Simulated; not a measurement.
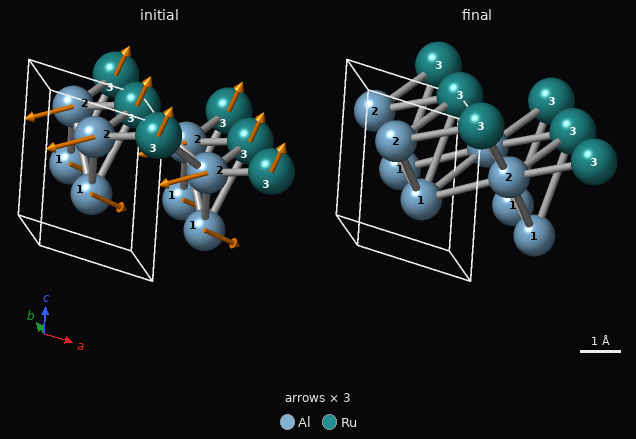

The structure of crystalline Al₂Ru (set up in P1) before (left) and after (right) a relaxation, at one scale. The orange arrows give the displacements, 3 times their true length.

A ball-and-stick model of the cell of the calculation, reduced to other axes, repeated 2 × 2 × 1 with one cell outlined, seen slightly off an axis. Lengths and directions refer to the drawn axes.

Case: all atoms moved at random, sigma 0.4 Å for each component; relaxed back.

The calculation used an electronic-structure code, DFT r2SCAN, scalar-relativistic, plane waves, PAW. Set-up: plane-wave cutoff 500 eV; k-point mesh 16 × 16 × 16; occupations gaussian; smearing width 0.15 eV; no spin polarisation; cell and atoms relaxed; force threshold 0.01 eV/Å; at most 80 steps.

Question: What changed between the two?

Answer: Al2 moves most: 0.44 Å along [−3 −1 −1]. Largest moves by element: Al 0.44 Å, Ru 0.31 Å. The cell doesn't change. Near-neighbour distances that change, for instance: Al1–Al2 3.361 → 2.689 Å, Al1–Ru3 3.146 → 2.584 Å, Al2–Ru3 3.423 → 2.879 Å, Al2–Ru3 (another image) 2.083 → 2.584 Å. New bonds form, among them: Al1–Ru3 (3.15 → 2.58 Å). Among the angles between lasting bonds that change: Al2–Al1–Ru3 153.1° → 180.0°, Al2–Al1–Ru3 133.8° → 107.3°, Al2–Al1–Ru3 132.5° → 107.3°. The space group (tolerance 0.01 Å) goes from P1 (No. 1) to I4/mmm (No. 139). After 5 accepted moves (6 points after the start) the energy has fallen by 2.711 eV per cell of the calculation. Largest force component: 6.4 eV/Å at the start, 0.00018 eV/Å at the end. Pressure: 29.80 GPa at the start and 0.00 GPa at the end. The SCF was repeated once at an unchanged geometry on a basis and grid sized afresh for the cell, which shifted the energy by less than 0.05 meV per cell of the calculation at most.

Timing: the r2SCAN cell relaxation behind this (3 atoms in its input) took 13 min (wall time) on 2 threads of AMD EPYC 7R43 (Zen 3), with a peak memory of 2.2 GiB. Launch command: `dft run input.yaml --threads 2 --pin off --max-ram 5120MiB --backend cpu --events-out ev --progress --plain --runs-dir out`. The host was shared with other jobs. The program was a development build.
